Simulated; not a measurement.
**Run report: MgS, geometry relaxation**

- system: MgS (F-43m, 2 atoms in the cell)
- method: DFT LDA, scalar-relativistic, plane waves, PAW, no spin polarisation

The structure derives from a Materials Project entry.

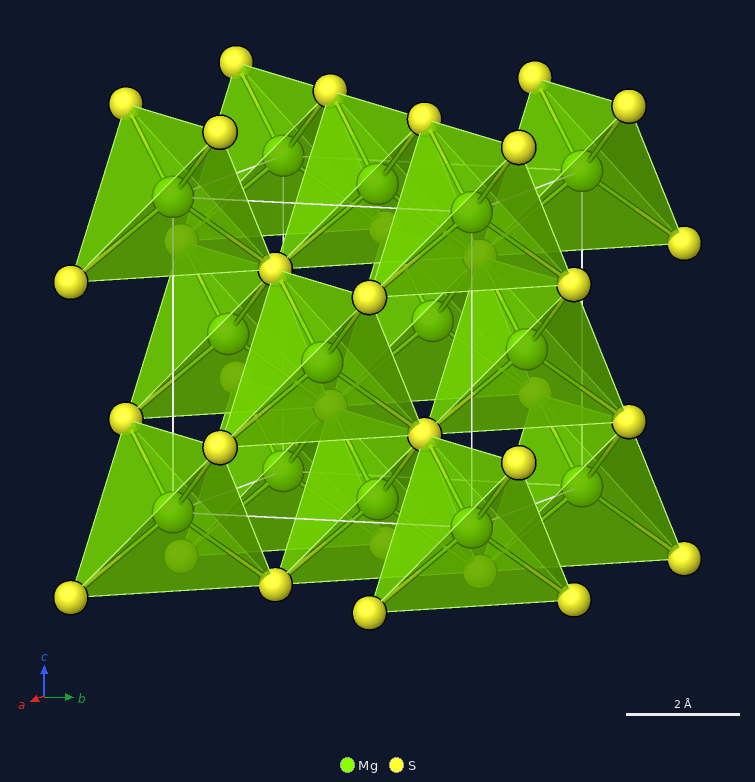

Figure 1. The structure as given in the input (polyhedral view of the cell 4 times as large as that of the calculation, set on its symmetry axes, seen slightly off an axis; polyhedra are completed across the faces of the cell).

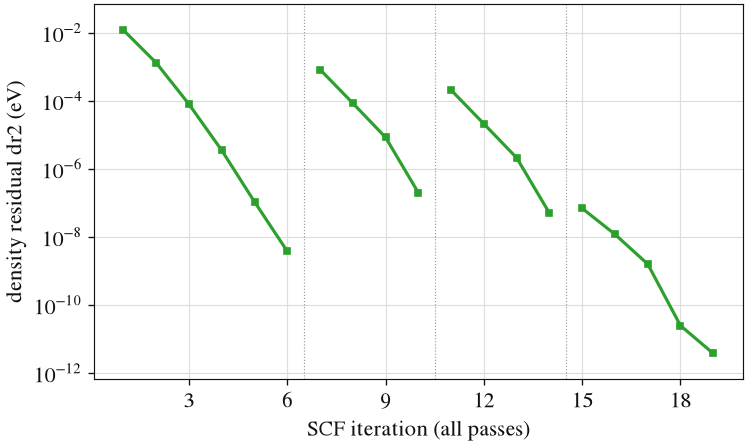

Figure 2. Convergence of the self-consistent field: density residual dr2 against the SCF iteration. The dotted lines part the SCF passes of the relaxation: geometry steps, rejected trials and re-solves on a re-selected basis. The passes take 6, 4, 4 and 5 iterations.

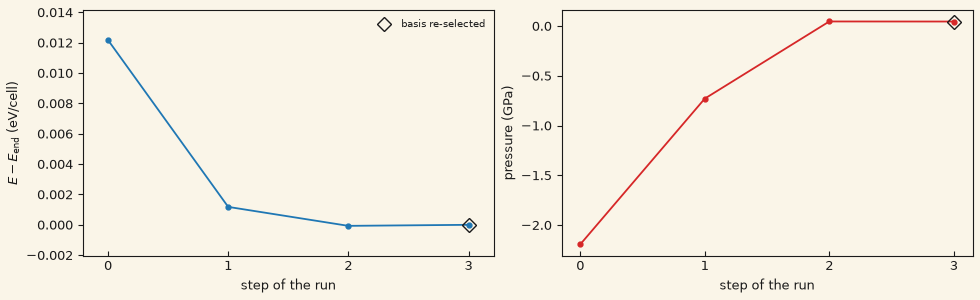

Figure 3. Progress of the relaxation, step by step (the first geometry is step 0 here and step 1 in the log).

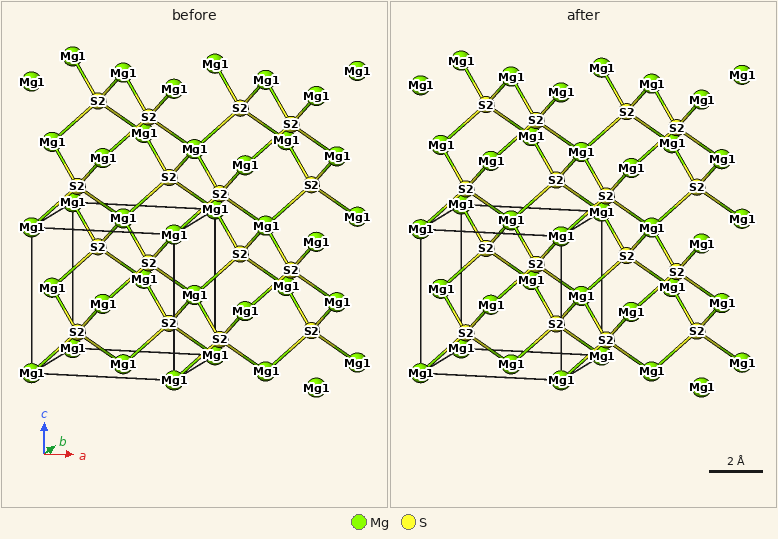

Figure 4. Before (left) and after (right) the relaxation, at one scale (ball-and-stick view of the cell 4 times as large as that of the calculation, set on its symmetry axes, repeated 2 × 1 × 2, seen slightly off an axis). The atoms keep their places relative to the cell (all moves are under 0.005 Å). The drawn cell changes as follows: a = b = c 5.666 → 5.592 Å (−1.3 %); the volume changes by −3.9 %. Among the contacts that change: Mg1–S2 2.454 → 2.422 Å. The space group stays F-43m (No. 216). After 2 geometry steps the energy has fallen by 12.2 meV per cell of the calculation. All forces vanish by symmetry, so only the cell relaxes. The pressure goes from −2.19 to 0.05 GPa. A last SCF at the same geometry on a re-selected plane-wave basis shifts the energy by +0.1 meV per cell of the calculation. (Atoms are counted from 1 in the order of the input.)

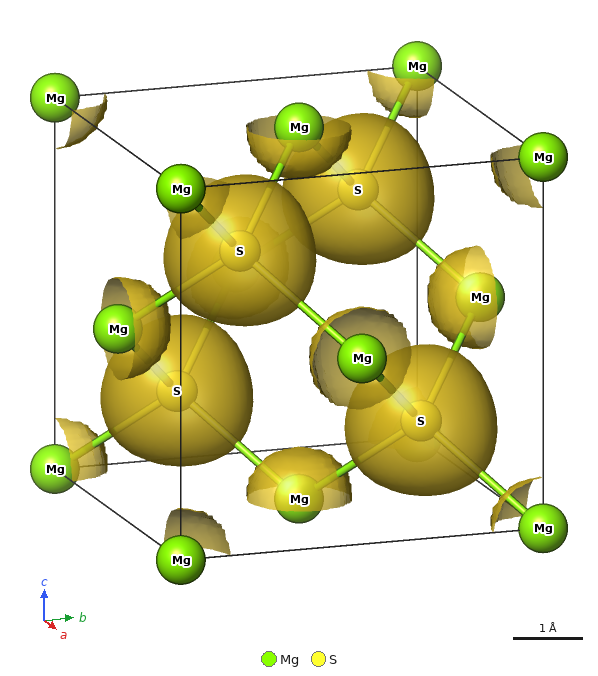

Figure 5. Isosurface of the valence pseudo-density at 0.4 e/Å³ (yellow), seen slightly off an axis. Sticks mark near contacts. The outline is the cell set on symmetry axes. At this value the density breaks into separate islands; it holds about 75 % of the electrons treated as valence (semicore included). It is pinched off along the Mg–S (2.42 Å) contacts. On the grid the lowest density along these lines, outside the cores, is 0.28 e/Å³ (Mg–S, 2.42 Å). The fields are those of the smooth PAW valence density.

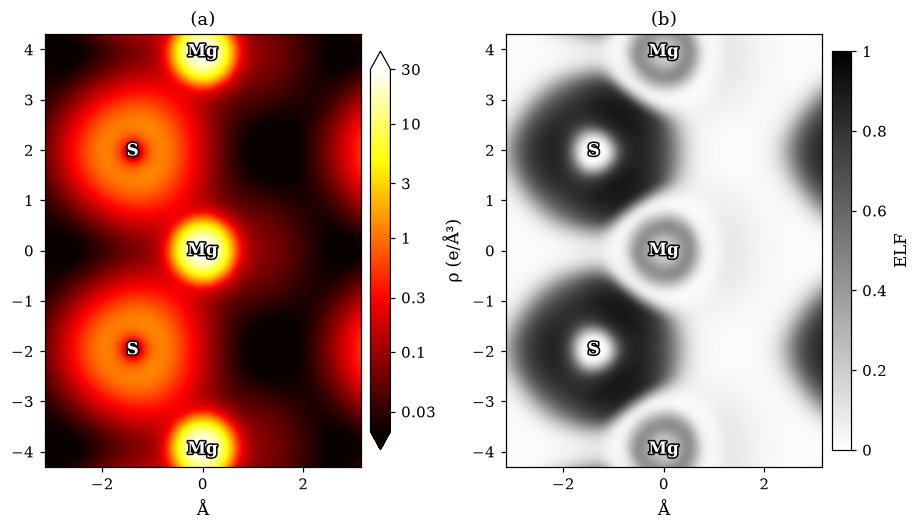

Figure 6. (a) valence electron density; (b) ELF on the (011) plane of the conventional cell. The plane passes through Mg and S nuclei. Mg–S (2.42 Å): the density is about 0.38 e/Å³ at the midpoint; the ELF is about 0.80 at the midpoint. Away from the nuclei the density in this plane falls to 0.01 e/Å³ at its lowest.

The input that produced these results follows, with the program's output.

## Input file
```yaml
crystal:
  lattice:
    - [0.0, 2.8331200468, 2.8331200468]
    - [2.8331200468, 0.0, 2.8331200468]
    - [2.8331200468, 2.8331200468, 0.0]
  atoms:
    - { symbol: Mg, position: [0.0, 0.0, 0.0] }
    - { symbol: S, position: [0.75, 0.75, 0.75] }
basis:
  ecutwfc: 420
kpoints:
  mp_grid: { grid: [8, 8, 8] }
hamiltonian:
  xc: lda
scf:
  occupations: { method: gaussian, width: 0.02 }
output:
  forces: true
  stress: true
  eigenvalues: true
  write_density: true
  write_potential: true
  elf: true
  volumetric_format: npy
relax:
  adjacent_minimum: "off"
  f_tol: 0.005
  max_steps: 80
  cell: { stress_tol: 0.05 }
```

Launched with:
```bash
dft run input.yaml --threads 1 --pin off --max-ram 1228MiB --backend cpu --events-out ev --progress --plain --runs-dir out
```

## Log
```
Engine: dft, aarch64-unknown-linux-gnu
Pseudopotentials: kind: paw
Pseudopotential: Mg, paw, valence charge 10, recommended cutoff 420 eV (normal), Mg.paw
Pseudopotential: S, paw, valence charge 6, recommended cutoff 420 eV (normal), S.paw
Functional definition: SPW92
  exchange = slater_x
  correlation = pw_c
Crystal: 2 atoms, lattice volume = 45.480 Å³
Basis set: ecut = 420 eV, 893 PW (Γ)
Bands: 12, of which v1, the nominal top of the filled ones, is band 8 counted from 1 (7 counted from 0)
Symmetry: 24 space group operations
Space group: F-43m (ITA 216), of the structure as read, at distance tolerance 3.6e-5 Å
k-points: 29 of 512 (time reversal used)
Non-local potential: Mg, projectors of the file, l = 0: 3, l = 1: 2, l = 2: 1
Non-local potential: S, projectors of the file, l = 0: 2, l = 1: 2, l = 2: 2
PAW form: soft (Blöchl's): semilocal exchange-correlation on the pseudo side does not see the compensation charge
PAW frozen core: Mg, regenerated for the run's functional, and the local potential with it (the file was generated under x = pbe(κ = 0.804, μ = 0.2195149727645171), c = pbe(β = 0.06672455060314922))
PAW frozen core: S, regenerated for the run's functional, and the local potential with it (the file was generated under x = pbe(κ = 0.804, μ = 0.2195149727645171), c = pbe(β = 0.06672455060314922))
PAW one-centre angular grid: Mg, 110 points (default); XC on 64 Gauss nodes
PAW one-centre angular grid: S, 110 points (default); XC on 64 Gauss nodes
Initial density: superposition of atomic densities (neutral atoms: chi_scale 0, normalization atom), corrected by the library's trained network
Initial wavefunctions: pseudopotential atomic-orbital guess
Functional: x = slater, c = lda
SCF iter   1: F=—  HF=-2774.000482 eV  |F-HF|=—  |Δ(HF+E_count)|=         —  Δρ=5.94e-3  dr2=1.19e-2  ethr=1.77e-3  ⟨swp⟩=6.6  Hψ=2282  notcnv=0
preconditioner: auto → none  [insulator: Δε(μ)=3.116 eV  Ē_g=10.901 eV  σ=0.020 eV  W_gap=1.00  n_scr=14 (ndim 8)  ℏωp=15.6 eV  f_vac=0.016  D(μ)=0.00/eV (n_scr^D=0)  ε∞_Penn≈3.0]
SCF iter   2: F=—  HF=-2773.993336 eV  |F-HF|=—  |Δ(HF+E_count)|=   7.15e-3  Δρ=2.35e-3  dr2=1.30e-3  ethr=7.42e-5  ⟨swp⟩=2.9  Hψ=919  notcnv=0
SCF iter   3: F=—  HF=-2773.992711 eV  |F-HF|=—  |Δ(HF+E_count)|=   6.25e-4  Δρ=4.35e-4  dr2=7.92e-5  ethr=8.12e-6  ⟨swp⟩=2.0  Hψ=464  notcnv=0
SCF iter   4: F=—  HF=-2773.992693 eV  |F-HF|=—  |Δ(HF+E_count)|=   1.85e-5  Δρ=1.02e-4  dr2=3.48e-6  ethr=4.95e-7  ⟨swp⟩=2.0  Hψ=420  notcnv=0
SCF iter   5: F=—  HF=-2773.992692 eV  |F-HF|=—  |Δ(HF+E_count)|=   9.26e-7  Δρ=1.39e-5  dr2=1.07e-7  ethr=2.17e-8  ⟨swp⟩=2.0  Hψ=464  notcnv=0
SCF iter   6: F=-2773.992692 eV  HF=-2773.992692 eV  |F-HF|=9.71e-10  |Δ(HF+E_count)|=   1.00e-8  Δρ=3.30e-6  dr2=3.77e-9  ethr=6.25e-10  ⟨swp⟩=8.2  Hψ=1856  notcnv=0
SCF 1 converged in 6 iterations: F = -2773.992692 eV  dr2 = 3.77e-9
  greatest PAW one-centre occupation: 1.000 electrons in one spin orbital (limit 2), on the Mg atom at site 0 (counted from 0), in its partial waves of l = 1
relax step   1: F+E_penalty+E_count = -2773.99269183 eV  Δ(F+E_penalty+E_count) = +0.000e0 eV  max|allowed force component| = 1.180e-16 eV/Å  Δτ_max = 0.0000 Å  P = -2.194 GPa  Ω = 45.480 Å³  (6 SCF iters, dr2 threshold 1.00e-7 eV, accepted)
Crystal: 2 atoms, lattice volume = 44.294 Å³
Initial density: handed on by an earlier stage of this run
Initial wavefunctions: those handed on with the density
iter 1 solved again at ethr=5.25e-6 eV; its pass at ethr=3.10e-3 eV (dr2=8.41e-4 eV) is discarded
SCF iter   1: F=—  HF=-2774.004021 eV  |F-HF|=—  |Δ(HF+E_count)|=         —  Δρ=1.01e-3  dr2=8.30e-4  ethr=5.25e-6  ⟨swp⟩=1.0  Hψ=2622  notcnv=0
preconditioner: auto → none  [insulator: Δε(μ)=3.313 eV  Ē_g=11.077 eV  σ=0.020 eV  W_gap=1.00  n_scr=14 (ndim 8)  ℏωp=15.8 eV  f_vac=0.011  D(μ)=0.00/eV (n_scr^D=0)  ε∞_Penn≈3.0]
SCF iter   2: F=—  HF=-2774.003716 eV  |F-HF|=—  |Δ(HF+E_count)|=   3.05e-4  Δρ=3.72e-4  dr2=8.49e-5  ethr=5.19e-6  ⟨swp⟩=2.4  Hψ=472  notcnv=0
SCF iter   3: F=—  HF=-2774.003688 eV  |F-HF|=—  |Δ(HF+E_count)|=   2.81e-5  Δρ=1.27e-4  dr2=8.39e-6  ethr=5.31e-7  ⟨swp⟩=2.4  Hψ=454  notcnv=0
SCF iter   4: F=-2774.003686 eV  HF=-2774.003686 eV  |F-HF|=4.06e-9  |Δ(HF+E_count)|=   1.97e-6  Δρ=2.85e-5  dr2=1.98e-7  ethr=1.25e-9  ⟨swp⟩=8.6  Hψ=2477  notcnv=0
SCF 2 converged in 4 iterations: F = -2774.003686 eV  dr2 = 1.98e-7
relax step   2: F+E_penalty+E_count = -2774.00368583 eV  Δ(F+E_penalty+E_count) = -1.099e-2 eV  max|allowed force component| = 2.429e-17 eV/Å  Δτ_max = 0.0000 Å  P = -0.729 GPa  Ω = 44.294 Å³  energy of the carried Pulay correction = +5.061e-5 eV  (4 SCF iters, dr2 threshold 2.00e-7 eV, accepted)
Crystal: 2 atoms, lattice volume = 43.727 Å³
Basis set: ecut = 420 eV, 869 PW (Γ)
iter 1 solved again at ethr=1.34e-6 eV; its pass at ethr=3.10e-3 eV (dr2=2.14e-4 eV) is discarded
SCF iter   1: F=—  HF=-2774.005018 eV  |F-HF|=—  |Δ(HF+E_count)|=         —  Δρ=5.05e-4  dr2=2.06e-4  ethr=1.34e-6  ⟨swp⟩=2.3  Hψ=2543  notcnv=0
preconditioner: auto → none  [insulator: Δε(μ)=3.374 eV  Ē_g=11.134 eV  σ=0.020 eV  W_gap=1.00  n_scr=14 (ndim 8)  ℏωp=15.9 eV  f_vac=0.011  D(μ)=0.00/eV (n_scr^D=0)  ε∞_Penn≈3.0]
SCF iter   2: F=—  HF=-2774.004944 eV  |F-HF|=—  |Δ(HF+E_count)|=   7.38e-5  Δρ=1.90e-4  dr2=2.10e-5  ethr=1.29e-6  ⟨swp⟩=2.3  Hψ=442  notcnv=0
SCF iter   3: F=—  HF=-2774.004937 eV  |F-HF|=—  |Δ(HF+E_count)|=   7.74e-6  Δρ=6.54e-5  dr2=2.11e-6  ethr=1.32e-7  ⟨swp⟩=2.4  Hψ=459  notcnv=0
SCF iter   4: F=-2774.004936 eV  HF=-2774.004936 eV  |F-HF|=1.05e-9  |Δ(HF+E_count)|=   4.58e-7  Δρ=1.44e-5  dr2=5.00e-8  ethr=1.25e-9  ⟨swp⟩=7.1  Hψ=1988  notcnv=0
SCF 3 converged in 4 iterations: F = -2774.004936 eV  dr2 = 5.00e-8
relax step   3: F+E_penalty+E_count = -2774.00493622 eV  Δ(F+E_penalty+E_count) = -1.250e-3 eV  max|allowed force component| = 1.081e-16 eV/Å  Δτ_max = 0.0000 Å  P = +0.046 GPa  Ω = 43.727 Å³  energy of the carried Pulay correction = +7.531e-5 eV  (4 SCF iters, dr2 threshold 2.00e-7 eV, accepted)
Initial wavefunctions: pseudopotential atomic-orbital guess (no wavefunctions were taken with the density)
iter 1 solved again at ethr=2.89e-6 eV; its pass at ethr=3.10e-3 eV (dr2=4.63e-4 eV) is discarded
SCF iter   1: F=—  HF=-2774.004868 eV  |F-HF|=—  |Δ(HF+E_count)|=         —  Δρ=2.18e-5  dr2=6.90e-8  ethr=2.89e-6  ⟨swp⟩=3.0  Hψ=2993  notcnv=0
eigensolver tolerance schedule: the retry pair's looser diagonalisation over-reported the residual by 6705.72 of it (diagonalisation noise at an unbounded share of the residual, at the tolerance the schedule requests for it); recorded, not acted on — ethr = c·dr2/N_el stays at c = 1.0e-1
preconditioner: auto → none  [insulator: Δε(μ)=3.369 eV  Ē_g=11.130 eV  σ=0.020 eV  W_gap=1.00  n_scr=14 (ndim 8)  ℏωp=15.9 eV  f_vac=0.011  D(μ)=0.00/eV (n_scr^D=0)  ε∞_Penn≈3.0]
SCF iter   2: F=—  HF=-2774.004868 eV  |F-HF|=—  |Δ(HF+E_count)|=   1.24e-7  Δρ=9.86e-6  dr2=1.19e-8  ethr=4.32e-10  ⟨swp⟩=2.9  Hψ=636  notcnv=0
SCF iter   3: F=—  HF=-2774.004868 eV  |F-HF|=—  |Δ(HF+E_count)|=   8.88e-9  Δρ=2.59e-6  dr2=1.59e-9  ethr=7.43e-11  ⟨swp⟩=2.2  Hψ=433  notcnv=0
SCF iter   4: F=—  HF=-2774.004868 eV  |F-HF|=—  |Δ(HF+E_count)|=  6.09e-11  Δρ=3.36e-7  dr2=2.47e-11  ethr=9.92e-12  ⟨swp⟩=2.0  Hψ=457  notcnv=0
SCF iter   5: F=-2774.004868 eV  HF=-2774.004868 eV  |F-HF|=0.00e0  |Δ(HF+E_count)|=  4.55e-12  Δρ=1.47e-7  dr2=3.75e-12  ethr=1.00e-12  ⟨swp⟩=5.0  Hψ=1276  notcnv=0
SCF 4 converged in 5 iterations: F = -2774.004868 eV  dr2 = 3.75e-12
relax step   4: F+E_penalty+E_count = -2774.00486777 eV  Δ(F+E_penalty+E_count) = +6.845e-5 eV  max|allowed force component| = 9.599e-17 eV/Å  Δτ_max = 0.0000 Å  P = +0.045 GPa  Ω = 43.727 Å³  stress off target by 4.53e-2 GPa  SCF on the basis re-selected at this cell (its energy is not comparable with the rows above)  (5 SCF iters)
basis re-selected at this cell: Δ(F+E_penalty+E_count) = +6.845e-5 eV, ΔP = -0.001 GPa vs the last step (what re-selecting the basis moved, of the pressure what is left beyond the Pulay correction that the steps carried, after the strain that the cell walked since its last selection, with what the two solves' SCF thresholds leave and, on support functions, any second-order correction that the steps lacked; it is no measure of the basis error at this ecutwfc). This SCF's stress stands 4.53e-2 GPa from its target on what of the cell is left free (relax.cell.stress_tol is 5.00e-2 GPa) and its largest allowed force component is 9.60e-17 eV/Å (relax.f_tol is 5.00e-3 eV/Å): within both
SCF converged after 5 iterations
Free energy (F): -2774.004868 eV
Harris-Foulkes:  -2774.004868 eV  (|F-HF|=0.00e0)
Internal energy: -2774.004868 eV  (E = F + TS)
E sigma→0 (E₀):  -2774.004868 eV
Fermi energy:    4.916586 eV
--- Per-component energies (eV) ---
  E_band       = -366.594270
  E_kinetic    = 185.172726
  E_local      = -1867.582735  (includes V_loc(G=0)·N_el)
  E_nonlocal   = 125.515662
  E_hartree    = 675.333493
  E_xc         = -126.119327
  E_vxc        = -126.560444  (∫ρ·V_xc dr)
  E_paw        = -839.978867  (= ΣΔE_a)
  E_vpaw       = -33.806504  (= ΣTr[D̂ρ^β])
  E_aug_tail   = 0.000002  (compensation charges beyond the density's cutoff)
  E_ewald      = -926.649499
  E_core_change = 0.303677  (= ΣΔE_core)
  E_smearing   = -0.000000  (= −TS)
  E_closure    = -0.000000  (closes the sum)
  Σ components = -2774.004868   (vs F -2774.004868, Δ=0.00e0)
--- Forces (eV/Å), atoms counted from 1 ---
  atom   1  Mg    -0.00000000     0.00000000     0.00000000
  atom   2  S      0.00000000    -0.00000000    -0.00000000
  max |Σ_I F_I| component: 1.32e-16 eV/Å
--- Stress (GPa, compression-positive) ---
        0.045265       0.000000      -0.000000
       -0.000000       0.045265       0.000000
       -0.000000       0.000000       0.045265
  P = ⅓ Tr σ = 0.0453 GPa (0.453 kbar)
--- Band table (eV; the first three rows and the last of 29) ---
  k-point 0: bands = ["-69.7417", "-37.1702", "-37.1702", "-37.1702", "-8.1479", "3.2321", "3.2321", "3.2321", "6.6010", "11.0646", "11.0646", "11.0646"]
  k-point 1: bands = ["-69.7417", "-37.1707", "-37.1703", "-37.1703", "-8.0513", "2.4996", "3.1756", "3.1756", "7.2915", "10.8815", "11.2476", "11.2476"]
  k-point 2: bands = ["-69.7416", "-37.1718", "-37.1704", "-37.1704", "-7.7999", "1.2562", "3.0488", "3.0488", "8.1325", "10.9588", "11.2752", "11.2752"]
  k-point 28: bands = ["-69.7416", "-37.1727", "-37.1720", "-37.1714", "-7.1287", "0.8033", "1.2567", "1.8002", "8.5959", "11.1795", "11.2640", "11.6808"]
--- Relaxed structure (3 steps of the walk, 3 accepted, 1 SCFs on fresh bases) ---
  F+E_penalty+E_count = -2774.00486777 eV   max|allowed force component| = 9.599e-17 eV/Å   (the final SCF, on the basis selected at the relaxed cell)
  cell:  # Å, volume = 43.7267 Å³
    - [3.261038101053178e-33, 2.796225562800696, 2.796225562800696]
    - [2.796225562800696, 1.2381754039936283e-32, 2.796225562800696]
    - [2.796225562800696, 2.796225562800696, 5.859677837829928e-33]
  atoms:
    - { symbol: Mg, position: [3.4839296612697927e-34, -3.030735558990795e-34, -6.712937640007649e-34] }
    - { symbol: S, position: [0.7499999999999999, 0.7499999999999999, 0.7499999999999999] }
```

## Trajectory as extended XYZ (Å, eV, eV/Å), 4 frames, from step=1 to step=4
```
2
Lattice="0.0000 2.8331 2.8331 2.8331 0.0000 2.8331 2.8331 2.8331 0.0000" Properties=species:S:1:pos:R:3:forces:R:3 step=1 energy=-2773.99269 pressure_GPa=-2.19
Mg    0.0000    0.0000    0.0000    0.0000   0.0000   0.0000
S     4.2497    4.2497    4.2497    0.0000   0.0000   0.0000
2
Lattice="0.0000 2.8083 2.8083 2.8083 0.0000 2.8083 2.8083 2.8083 0.0000" Properties=species:S:1:pos:R:3:forces:R:3 step=2 energy=-2774.00369 pressure_GPa=-0.73
Mg    0.0000    0.0000    0.0000    0.0000   0.0000   0.0000
S     4.2124    4.2124    4.2124    0.0000   0.0000   0.0000
2
Lattice="0.0000 2.7962 2.7962 2.7962 0.0000 2.7962 2.7962 2.7962 0.0000" Properties=species:S:1:pos:R:3:forces:R:3 step=3 energy=-2774.00494 pressure_GPa=0.05
Mg    0.0000    0.0000    0.0000    0.0000   0.0000   0.0000
S     4.1943    4.1943    4.1943    0.0000   0.0000   0.0000
2
Lattice="0.0000 2.7962 2.7962 2.7962 0.0000 2.7962 2.7962 2.7962 0.0000" Properties=species:S:1:pos:R:3:forces:R:3 step=4 energy=-2774.00487 pressure_GPa=0.05
Mg    0.0000    0.0000    0.0000    0.0000   0.0000   0.0000
S     4.1943    4.1943    4.1943    0.0000   0.0000   0.0000
```

## Key numbers

| quantity | value |
| --- | --- |
| outcome | converged |
| space group (tolerance 0.01 Å) | F-43m (216) |
| electrons treated | 16 |
| free energy | −2774.0049 eV |
| Fermi energy | 4.917 eV |
| gap on the k-point mesh | 3.37 eV |
| pressure | 0.05 GPa |
| final volume | 43.73 Å³ |
| largest force (length of the vector) at the end | under 0.001 eV/Å |
| final cell | a = 3.954 Å, b = 3.954 Å, c = 3.954 Å, α = 60.00°, β = 60.00°, γ = 60.00° |
| hardware | 1 thread of an Arm (aarch64) CPU, shared host |
| wall time | 12 s |
| peak memory | 0.29 GiB |

Hardware used: one thread of Arm Neoverse N1. The machine was shared with other jobs. The program was a development build.
